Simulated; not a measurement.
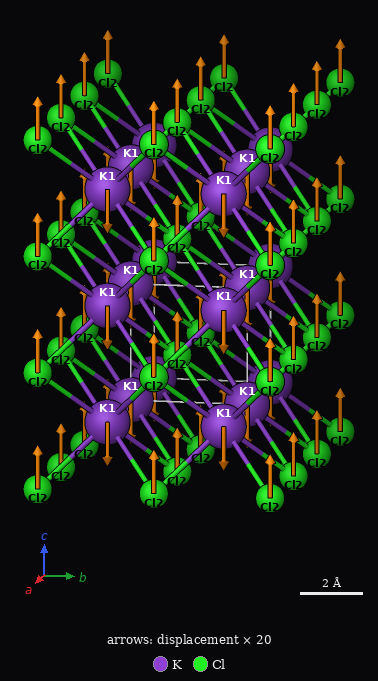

A symmetric starting cell of KCl. The orange arrows show how the atoms are displaced, magnified 20 times. The picture is a ball-and-stick view of the cell of the calculation, repeated 2 × 1 × 2 with one cell outlined, seen slightly off an axis.

All numbers below come from DFT PBEsol, scalar-relativistic, plane waves, PAW. Settings: plane-wave cutoff 420 eV; k-point mesh 6 × 6 × 6; occupations gaussian; smearing width 0.02 eV; no spin polarisation.

Q: What was done to the structure, and with what result?

A: Atoms are displaced by 0.08 Å: Cl2 0.08 Å along +c, K1 0.08 Å along −c. No relaxation follows. The starting cell wasn't computed here and needn't be at equilibrium, so the pressure needn't be due to the change alone. Near-neighbour distances before and after: Cl–K 3.325 → 3.241 to 3.414 Å. The space group (tolerance 0.01 Å) goes from Pm-3m (No. 221) to P4mm (No. 99). The pressure is −1.3 GPa (not all of it need come from the change, since the unchanged cell can be under pressure at this level too). The largest forces, 0.073 eV/Å, act on K1 and Cl2; on Cl2 it points along −c. The forces point straight back along the displacements (cosine −1.00).

The PBEsol single point behind this (2 atoms in its input) took 4.6 s of wall time on one thread of Arm Neoverse N1. The command was `dft run input.yaml --threads 1 --pin off --max-ram 1331MiB --backend cpu --events-out ev --progress --plain --runs-dir out`. The host was shared, and the program was a development build.
